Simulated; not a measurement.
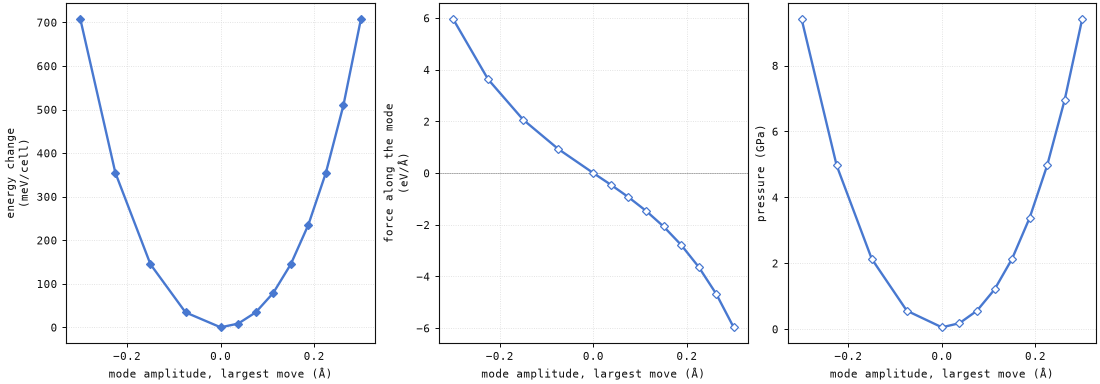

The plot gives the computed energy change, force along the mode and pressure against mode amplitude for AlCu₃, space group Fm-3m (No. 225).

The given structure:
```yaml
crystal:
  lattice:
    - [0.00000, 2.88347, 2.88347]
    - [2.88347, 0.00000, 2.88347]
    - [2.88347, 2.88347, 0.00000]
  atoms:
    - { symbol: Al, position: [0.00000, 0.00000, 0.00000] }
    - { symbol: Cu, position: [0.50000, 0.50000, 0.50000] }
    - { symbol: Cu, position: [0.25000, 0.25000, 0.25000] }
    - { symbol: Cu, position: [0.75000, 0.75000, 0.75000] }
```

Displacement pattern for amplitude 1 (x, y, z for each atom, in the order of the cell):
```csv
atom,x,y,z
Al1,0.00,0.00,0.00
Cu2,0.00,0.00,0.00
Cu3,0.00,1.00,0.00
Cu4,0.00,-1.00,0.00
```

Computed with an electronic-structure code: a normal mode of the cell frozen into a crystal at growing amplitude, by plane-wave density functional theory with PAW datasets, free energies less that of the undisturbed cell, pressure positive in compression; scalar-relativistic. Level: PBEsol, no spin polarisation.

- wave cutoff: 420 eV
- k mesh: 14×14×14
- occupations: Gaussian
- smearing width: 0.15 eV
- k shift: (0, 0, 0) (mesh steps)
- start: relaxed

The points at mode amplitude −0.225, −0.075, 0.15 and 0.3 follow from computed ones by symmetry.

Is the given structure stable along this path?

Yes: the energy rises on both sides of the starting structure, which is therefore a minimum along this path.

What does the force along the mode do across the range?

It falls from 6.0 eV/Å at mode amplitude −0.3000 Å to −6.0 eV/Å at 0.3000 Å, and changes sign near 0.000 Å.

Read off the course of the pressure.

It goes from 9.420 GPa at mode amplitude −0.3000 Å to 9.420 GPa at 0.3000 Å, not monotonically, with a low of 0.053 GPa at 0.0000 Å.

What does the calculation give for the harmonic force constant k (E = k x²/2 near the start)?

12 eV/Å².

What does the calculation give for the phonon wavenumber?

160 cm⁻¹.

Time and hardware: 8 of the runs behind this (PBEsol single point; inputs of 4 atoms) took 2.9 to 8.8 s of wall time each (median 8.6 s), on 2 threads of Intel Xeon 6975P-C (Granite Rapids). Launch command: `dft run input.yaml --threads 2 --pin off --max-ram 5120MiB --backend cpu --events-out ev --progress --plain --runs-dir out`. The hosts were shared, so the times are rough. The program was a development build.
